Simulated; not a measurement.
## Electronic structure of N in real space

```xyz
48
Lattice="9.7432 0.0000 0.0000 -4.8716 8.4379 0.0000 0.0000 0.0000 13.2056" Properties=species:S:1:pos:R:3 pbc="T T T"
N     2.5378    3.2706    1.4067
N    -2.3338    6.0832    5.8085
N     7.4094    0.4579   10.2104
N     3.3081    6.6457    2.9952
N     3.3080    1.0205    7.3971
N    -1.5635    3.8331   11.7989
N     5.6419    0.5625    1.4067
N     0.7703    3.3751    5.8085
N     5.6420    6.1877   10.2104
N     4.8717    2.8126    3.8511
N     0.0000    5.6253    8.2530
N     0.0000    0.0000   12.6548
N     2.3338    0.4579    3.6076
N     7.2055    3.2706    8.0095
N     2.3339    6.0832   12.4113
N     6.4351    1.0205    0.7943
N     1.5635    3.8331    5.1961
N    -3.3081    6.6457    9.5980
N    -0.7703    2.2501    2.9952
N     4.1013    5.0628    7.3971
N    -0.7703    7.8754   11.7989
N     0.0000    0.0000    0.5508
N     4.8717    2.8126    4.9526
N     0.0000    5.6253    9.3544
N     2.5377    2.3547    0.7943
N    -2.3338    5.1673    5.1961
N     2.5378    7.9800    9.5980
N     0.0000    5.6253    2.7516
N     0.0000    0.0000    7.1536
N     4.8717    2.8126   11.5554
N    -2.5378    7.9800    2.9952
N     7.2054    2.3547    7.3971
N     2.3338    5.1673   11.7989
N     0.0000    5.6253    1.6502
N     0.0000    0.0000    6.0520
N     4.8717    2.8126   10.4539
N     6.4352    4.6048    1.4067
N     1.5636    7.4174    5.8085
N     1.5635    1.7922   10.2104
N     5.6419    5.0628    0.7943
N     0.7703    7.8754    5.1961
N     0.7703    2.2501    9.5980
N     8.1797    1.7922    3.6076
N     3.3081    4.6048    8.0095
N    -1.5635    7.4174   12.4113
N     4.1013    6.1877    3.6076
N     4.1013    0.5625    8.0095
N    -0.7703    3.3751   12.4113
```

Space group R-3c; a cell that goes back to a database of computed crystals (as listed there, or changed since), not necessarily the ambient phase; started from the database structure prototype, which need not be the ambient phase.

The calculation used DFT, PBE-D3(BJ), plane waves, PAW.

The density is the valence pseudo-density of a PAW calculation; it isn't the true density close to the nuclei.

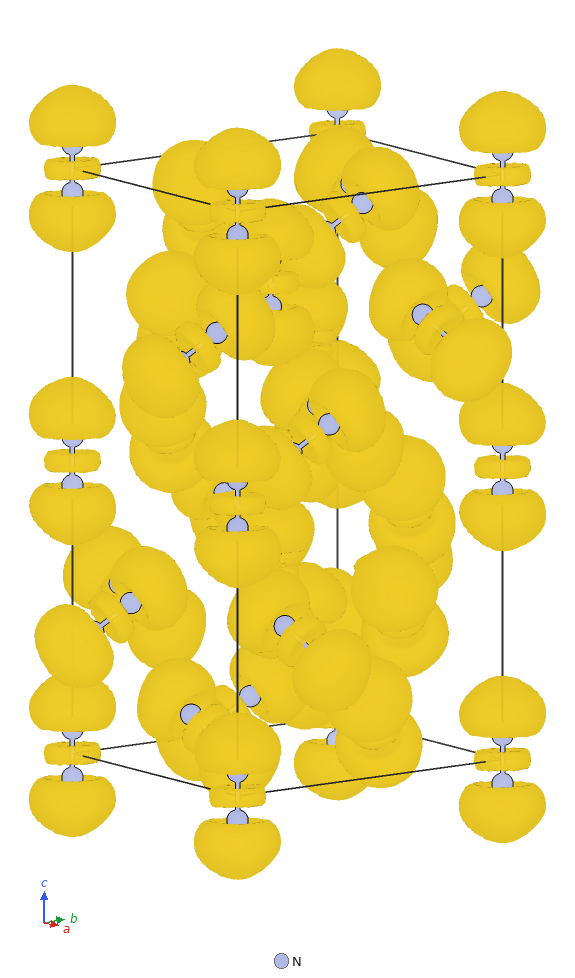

Figure 1. Isosurface of the ELF at 0.75 (yellow), seen slightly off an axis. Only the valence region is drawn (cores and ρ < 0.01 e/Å³ removed). Sticks mark near contacts.

### Identify the bonds, lone pairs and shells in this picture.

The ELF exceeds this value in 24 regions between bonded N–N atoms (shared pairs) and 48 lobes on N, pointing away from the bonds (lone pairs), counted in one cell of 48 atoms. Any copies at cell faces, edges or corners count once. Profiles from the grid: N–N (1.10 Å): the ELF peaks at about 0.85 between the atoms (inside overlapping PAW spheres, so only a guide); a short, multiple covalent bond.

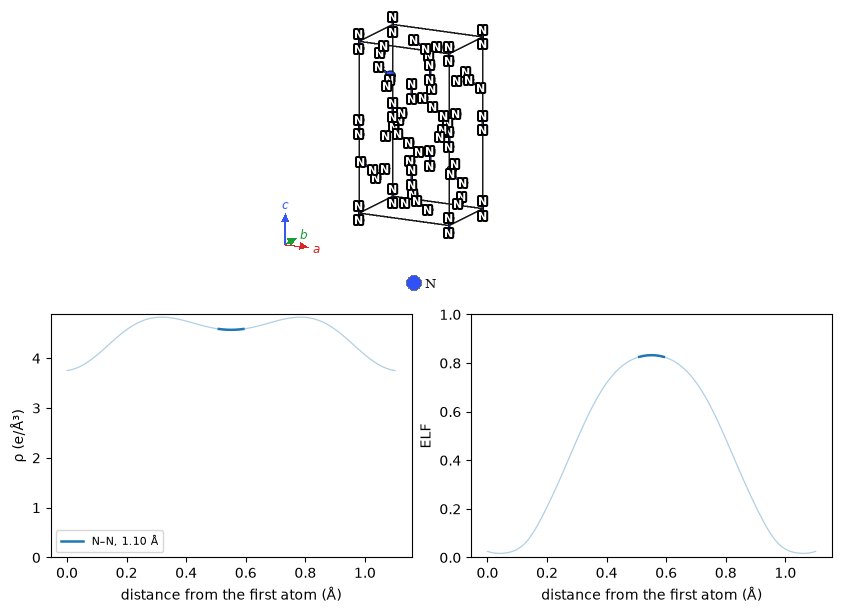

Figure 2. Valence electron density and ELF along straight lines between neighbouring atoms. Thin, pale parts lie inside the atomic spheres. The structure is drawn too.

### What can be read from the curves?

N–N (1.10 Å): the density is about 4.6 e/Å³ at the midpoint; the ELF peaks at about 0.85 between the atoms (inside overlapping PAW spheres, so only a guide): a multiple bond.

### Does the calculation make it a metal, or give it a gap?

It is gapped, with a Kohn–Sham gap of 7.4 eV on the k-point mesh (the band edges may lie off the mesh, which would make the gap smaller).

Cost: the PBE-D3(BJ) relaxation behind this (16 atoms in its input) took 40 s on one NVIDIA H100 GPU, with 2 threads of AMD EPYC 7R13 (Zen 3). The host was shared, and the program was a development build.
